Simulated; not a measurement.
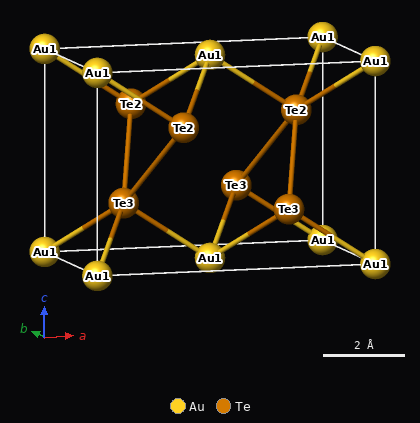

Figure 1. The structure as given in the input (ball-and-stick view of the cell 2 times as large as that of the calculation, set on its symmetry axes, seen slightly off an axis; atoms are numbered from 1 in the order of the input). An atom can appear more than once, as a periodic image.

**What a change does: single-point calculation on AuTe₂**

System: AuTe₂ (3 atoms in the cell).
Method of run 1: Kohn-Sham DFT of a periodic cell, r2SCAN50, built-in PAW, no spin polarisation.

The structure derives from an entry of the Crystallography Open Database. Text and figures count atoms from 1; the logs count them from 0 in places.

**Input file, run 1**
```yaml
crystal:
  lattice:
    - [3.59735, -2.2073, 0.0]
    - [3.59735, 2.2073, 0.0]
    - [-0.0033627501, 0.0, 5.0702988849]
  atoms:
    - { symbol: Au, position: [0.0, 0.0, 0.0] }
    - { symbol: Te, position: [0.31065, 0.31065, 0.71167] }
    - { symbol: Te, position: [0.68935, 0.68935, 0.28833] }
hamiltonian:
  xc: r2scan50
  pseudopotentials: { kind: paw }
kpoints:
  mp_grid: { grid: [4, 4, 3] }
scf:
  occupations: { method: fermi_dirac, width: 0.05 }
output:
  forces: true
  stress: true
  eigenvalues: true
```

Hardware: 1 × NVIDIA H100 80GB HBM3, 2 threads of AMD EPYC (Zen 3), 144 GiB of memory available, shared host.

**Output, shortened to warnings, some set-up lines, iterations and results (run 1)**
```
Warning: output.stress: scf.convergence.dr2_threshold = 1e-7 eV (the SCF's general default) is looser than the 3e-10 eV advised for a printed stress (1e-10 eV for each atom of the cell: 3). What an SCF threshold leaves in a stress goes as its square root, and in the free energy as the threshold itself, and one threshold admits the most on a small cell: of the crystals measured, under no hybrid …
Warning: output.stress: scf.exx.energy_threshold = 1e-6 eV is looser than the 3e-8 eV advised for a stress under a hybrid functional (1e-8 eV for each atom of the cell: 3). Every SCF of the exchange loop can meet its threshold on dr2 while the loop round them stops early: no threshold on dr2 bounds what that leaves in the stress. Set scf.exx.energy_threshold to 3e-8 eV or tighter. The threshold …
Basis set: ecut = 500 eV, 2011 PW (Γ), exchange–correlation on 128×128×160 points (64 copies of the dense FFT grid, shifted against one another)
Symmetry: 4 space group operations
k-points: 17 of 48
Initial density: superposition of atomic densities (neutral atoms: chi_scale 0, normalization atom), corrected by the library's trained network
[...]
SCF iter   1: F=—  HF=-27153.281183 eV  |F-HF|=—  |Δ(HF+E_count)|=         —  Δρ=4.38e-3  dr2=1.04e-2  dr2_τ=7.54e-3  ethr=1.77e-3  ⟨swp⟩=9.2  Hψ=2212  notcnv=0
SCF iter   2: F=—  HF=-27153.299363 eV  |F-HF|=—  |Δ(HF+E_count)|=   1.82e-2  Δρ=2.60e-3  dr2=2.91e-3  dr2_τ=4.45e-4  ethr=2.05e-5  ⟨swp⟩=5.1  Hψ=1453  notcnv=0  defer=12
SCF iter   3: F=—  HF=-27153.300556 eV  |F-HF|=—  |Δ(HF+E_count)|=   1.19e-3  Δρ=6.96e-4  dr2=4.29e-4  dr2_τ=4.60e-5  ethr=5.71e-6  ⟨swp⟩=3.2  Hψ=1081  notcnv=0  defer=1
SCF iter   4: F=—  HF=-27153.300661 eV  |F-HF|=—  |Δ(HF+E_count)|=   1.05e-4  Δρ=2.34e-4  dr2=7.11e-5  dr2_τ=1.50e-6  ethr=8.42e-7  ⟨swp⟩=3.0  Hψ=1140  notcnv=0
SCF iter   5: F=—  HF=-27153.300681 eV  |F-HF|=—  |Δ(HF+E_count)|=   2.01e-5  Δρ=8.99e-5  dr2=1.31e-5  dr2_τ=4.84e-7  ethr=1.39e-7  ⟨swp⟩=3.0  Hψ=1119  notcnv=0
[... 39 lines ...]
SCF 5 converged in 13 iterations: F = -27146.826843 eV  dr2 = 1.11e-10
SCF iter   1: F=—  HF=-27146.826843 eV  |F-HF|=—  |Δ(HF+E_count)|=         —  Δρ=3.20e-6  dr2=5.96e-9  dr2_τ=1.55e-9  ethr=6.87e-9  ⟨swp⟩=6.5  Hψ=1194  notcnv=0
SCF iter   2: F=—  HF=-27146.826843 eV  |F-HF|=—  |Δ(HF+E_count)|=   1.48e-8  Δρ=1.94e-6  dr2=1.65e-9  dr2_τ=2.46e-10  ethr=8.13e-12  ⟨swp⟩=5.2  Hψ=1752  notcnv=0  defer=2
SCF iter   3: F=-27146.826843 eV  HF=-27146.826843 eV  |F-HF|=7.64e-11  |Δ(HF+E_count)|=  7.17e-10  Δρ=4.60e-7  dr2=1.41e-10  dr2_τ=1.97e-11  ethr=2.68e-12  ⟨swp⟩=4.9  …
SCF 6 converged in 3 iterations: F = -27146.826843 eV  dr2 = 1.41e-10
  Residual-converged pass: ⟨swp⟩=3.1  Hψ=1297  notcnv=0  max |occ|·‖R‖ = 2.6e-7 eV (tolerance 2.7e-7 eV)  dr2=1.42e-10  dr2_τ=1.99e-11  dr2_onsite=9.29e-12  max |Δocc| = 1.7e-17
hybrid outer 5: dexx = +1.606e-8 eV, tail = 9.77e-10 eV, Δε = 1.57e-4 eV (about 1.49e-5 eV left of the loop's levels), ΔF = 2.83e-4 eV/Å (tail 1.66e-4)
hybrid SCF converged: 5 outer / 34 inner (+9 warm-up), last move |dexx| = 1.61e-8 eV, tail = 9.77e-10 eV
Stability not checked: this state was not tested for a lower state beside it, because the functional holds exact exchange (a hybrid, or Hartree-Fock), whose exchange loop this test does not read (fock_operator; see scf.lower_state_search)
Free energy (F): -27146.826843 eV
Frozen-core exchange: fock
Harris-Foulkes:  -27146.826843 eV  (|F-HF|=7.64e-11)
Internal energy: -27146.822120 eV  (E = F + TS)
E sigma→0 (E₀):  -27146.824482 eV
Entropy (-TS):   -0.004722 eV (-1.574 meV/atom)
Fermi energy:    11.402934 eV
--- Per-component energies (eV) ---
  E_band       = -1090.990688
  E_kinetic    = 964.880079
  E_local      = -4719.849378  (includes V_loc(G=0)·N_el)
  E_nonlocal   = -549.189351
  E_hartree    = 2554.463569
  E_xc         = -248.267230
  E_vxc        = -281.794846  (∫ρ·V_xc dr)
  E_exx        = -364.139148  (= α·E_x^exact, valence–valence)
  E_paw        = -18932.045937  (= ΣΔE_a)
  E_vpaw       = -899.194018  (= ΣTr[D̂ρ^β])
  E_aug_tail   = 0.000640  (compensation charges beyond the density's cutoff)
  E_vtau       = 13.507242  (kinetic-family band-sum trace: ∫τ·v_τ [+ j·A + Jᵃ·Aᵃ] dr)
  E_ewald      = -5848.471418
  E_core_change = -4.203945  (= ΣΔE_core)
  E_smearing   = -0.004722  (= −TS)
  E_closure    = -0.000000  (closes the sum)
  Σ components = -27146.826843   (vs F -27146.826843, Δ=3.64e-12)
--- Forces (eV/Å), atoms counted from 1 ---
  atom   1  Au     0.00000000     0.00000000     0.00000000
  atom   2  Te    -0.24714646     0.00000000    -0.29785073
  atom   3  Te     0.24714646    -0.00000000     0.29785073
  max |Σ_I F_I| component: 0.00e0 eV/Å
--- Stress (GPa, compression-positive) ---
       -1.348778      -0.000000      -1.274191
       -0.000000      -5.577707       0.000000
       -1.274191       0.000000      -3.512546
  P = ⅓ Tr σ = -3.4797 GPa (-34.797 kbar)
```

For run 2 the input was changed thus:
```diff
-  xc: r2scan50
+  xc: r2scanh
+  write_density: true
+  write_potential: true
+  elf: true
+  volumetric_format: npy
```

Predict how the results change.

The total energies belong to different methods, so their difference says nothing on which is more stable or more accurate. The pressure goes from −3.48 to −0.75 GPa. The largest force goes from 0.387 to 0.253 eV/Å. The functional changes from r2scan50 to r2scanh. The SCF takes 40 iterations against 43. On the same kind of shared host run 2 took about 1.8 times as long.

**Output, shortened to warnings, some set-up lines, iterations and results (run 2)**
```
Warning: output.stress: scf.convergence.dr2_threshold = 1e-7 eV (the SCF's general default) is looser than the 3e-10 eV advised for a printed stress (1e-10 eV for each atom of the cell: 3). What an SCF threshold leaves in a stress goes as its square root, and in the free energy as the threshold itself, and one threshold admits the most on a small cell: of the crystals measured, under no hybrid …
Warning: output.stress: scf.exx.energy_threshold = 1e-6 eV is looser than the 3e-8 eV advised for a stress under a hybrid functional (1e-8 eV for each atom of the cell: 3). Every SCF of the exchange loop can meet its threshold on dr2 while the loop round them stops early: no threshold on dr2 bounds what that leaves in the stress. Set scf.exx.energy_threshold to 3e-8 eV or tighter. The threshold …
Basis set: ecut = 500 eV, 2011 PW (Γ), exchange–correlation on 128×128×160 points (64 copies of the dense FFT grid, shifted against one another)
Symmetry: 4 space group operations
k-points: 17 of 48
Initial density: superposition of atomic densities (neutral atoms: chi_scale 0, normalization atom), corrected by the library's trained network
[...]
SCF iter   1: F=—  HF=-27153.280301 eV  |F-HF|=—  |Δ(HF+E_count)|=         —  Δρ=5.93e-3  dr2=3.41e-2  dr2_τ=1.01e-2  ethr=1.77e-3  ⟨swp⟩=9.6  Hψ=2225  notcnv=0
SCF iter   2: F=—  HF=-27153.292312 eV  |F-HF|=—  |Δ(HF+E_count)|=   1.20e-2  Δρ=2.44e-3  dr2=3.33e-3  dr2_τ=1.10e-3  ethr=6.55e-6  ⟨swp⟩=2.2  Hψ=2334  notcnv=0  defer=1
SCF iter   3: F=—  HF=-27153.293461 eV  |F-HF|=—  |Δ(HF+E_count)|=   1.15e-3  Δρ=1.21e-3  dr2=7.78e-4  dr2_τ=3.72e-5  ethr=6.54e-6  ⟨swp⟩=2.7  Hψ=987  notcnv=0
SCF iter   4: F=—  HF=-27153.293915 eV  |F-HF|=—  |Δ(HF+E_count)|=   4.55e-4  Δρ=2.60e-4  dr2=7.39e-5  dr2_τ=1.66e-6  ethr=1.53e-6  ⟨swp⟩=3.0  Hψ=1151  notcnv=0
SCF iter   5: F=—  HF=-27153.293933 eV  |F-HF|=—  |Δ(HF+E_count)|=   1.81e-5  Δρ=1.12e-4  dr2=1.95e-5  dr2_τ=3.39e-7  ethr=1.45e-7  ⟨swp⟩=3.0  Hψ=1186  notcnv=0
[... 33 lines ...]
SCF iter   9: F=—  HF=-27151.949277 eV  |F-HF|=—  |Δ(HF+E_count)|=   1.07e-9  Δρ=9.50e-7  dr2=1.07e-9  dr2_τ=1.62e-10  ethr=2.07e-12 (applied; sched 1.01e-12)  ⟨swp⟩=4.1  …
SCF iter  10: F=—  HF=-27151.949277 eV  |F-HF|=—  |Δ(HF+E_count)|=  2.26e-10  Δρ=2.74e-7  dr2=1.08e-10  dr2_τ=2.73e-12  ethr=1.52e-12 (applied; sched 1.01e-12)  ⟨swp⟩=3.0  …
SCF iter  11: F=—  HF=-27151.949277 eV  |F-HF|=—  |Δ(HF+E_count)|=  9.09e-11  Δρ=1.08e-7  dr2=2.23e-11  dr2_τ=2.15e-13  ethr=1.26e-12 (applied; sched 1.00e-12)  ⟨swp⟩=2.0  …
SCF iter  12: F=-27151.949277 eV  HF=-27151.949277 eV  |F-HF|=0.00e0  |Δ(HF+E_count)|=  2.91e-11  Δρ=6.15e-8  dr2=5.44e-12  dr2_τ=2.85e-13  ethr=1.26e-12 (applied; sched …
SCF 3 converged in 12 iterations: F = -27151.949277 eV  dr2 = 5.44e-12
  Residual-converged pass: ⟨swp⟩=4.8  Hψ=1785  notcnv=0  max |occ|·‖R‖ = 9.4e-9 eV (tolerance 1.0e-8 eV)  dr2=5.28e-12  dr2_τ=2.77e-13  dr2_onsite=1.59e-12  max |Δocc| = 6.7e-13
hybrid outer 2: dexx = +7.214e-6 eV, tail = 6.20e-9 eV, Δε = 9.45e-3 eV (about 5.15e-4 eV left of the loop's levels), ΔF = 3.73e-3 eV/Å (tail 3.04e-4)
hybrid SCF converged: 2 outer / 30 inner (+10 warm-up), last move |dexx| = 7.21e-6 eV, tail = 6.20e-9 eV
Stability not checked: this state was not tested for a lower state beside it, because the functional holds exact exchange (a hybrid, or Hartree-Fock), whose exchange loop this test does not read (fock_operator; see scf.lower_state_search)
Free energy (F): -27151.949277 eV
Frozen-core exchange: fock
Harris-Foulkes:  -27151.949277 eV  (|F-HF|=0.00e0)
Internal energy: -27151.940933 eV  (E = F + TS)
E sigma→0 (E₀):  -27151.945105 eV
Entropy (-TS):   -0.008344 eV (-2.781 meV/atom)
Fermi energy:    11.856217 eV
--- Per-component energies (eV) ---
  E_band       = -900.376894
  E_kinetic    = 964.416509
  E_local      = -4723.921304  (includes V_loc(G=0)·N_el)
  E_nonlocal   = -547.105831
  E_hartree    = 2553.490301
  E_xc         = -408.038011
  E_vxc        = -480.500421  (∫ρ·V_xc dr)
  E_exx        = -72.728061  (= α·E_x^exact, valence–valence)
  E_paw        = -19069.054522  (= ΣΔE_a)
  E_vpaw       = -1105.431598  (= ΣTr[D̂ρ^β])
  E_aug_tail   = 0.000644  (compensation charges beyond the density's cutoff)
  E_vtau       = 30.640599  (kinetic-family band-sum trace: ∫τ·v_τ [+ j·A + Jᵃ·Aᵃ] dr)
  E_ewald      = -5848.471418
  E_core_change = -0.529241  (= ΣΔE_core)
  E_smearing   = -0.008344  (= −TS)
  E_closure    = 0.000000  (closes the sum)
  Σ components = -27151.949277   (vs F -27151.949277, Δ=-3.64e-12)
--- Forces (eV/Å), atoms counted from 1 ---
  atom   1  Au     0.00000000     0.00000000     0.00000000
  atom   2  Te     0.11619984     0.00000000    -0.22481340
  atom   3  Te    -0.11619984    -0.00000000     0.22481340
  max |Σ_I F_I| component: 2.78e-17 eV/Å
--- Stress (GPa, compression-positive) ---
        1.266605      -0.000000      -1.862866
       -0.000000      -3.138617       0.000000
       -1.862866       0.000000      -0.380092
  P = ⅓ Tr σ = -0.7507 GPa (-7.507 kbar)
```

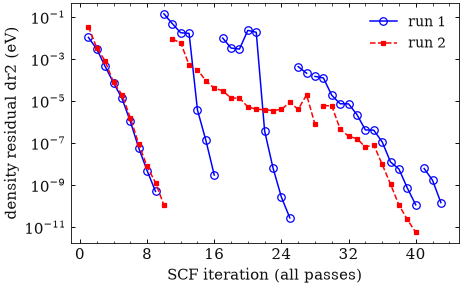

Figure 2. Convergence of the two runs: density residual dr2 against the SCF iteration. A break in a curve parts two SCF passes. Run 1 takes 43 iterations in all, and run 2 takes 40.

**The two runs side by side**

```tsv
quantity	run 1	run 2
outcome	converged	converged
free energy per atom (eV)	−9048.9423	−9050.6498
energy per atom, smearing taken to zero (eV)	−9048.9415	−9050.6484
gap on the mesh (eV)	0.00	0.00
pressure (GPa)	−3.48	−0.75
largest force (eV/Å)	0.387	0.253
SCF iterations	43	40
irreducible k-points	17	17
plane waves at Γ	2011	2011
wall time (shared host)	28 s	49 s
```

For both runs: Warnings: the exchange loop's threshold is looser than advised for the stress; the SCF threshold is looser than advised for the printed stress. Spin–orbit coupling is left out, which matters for Au.
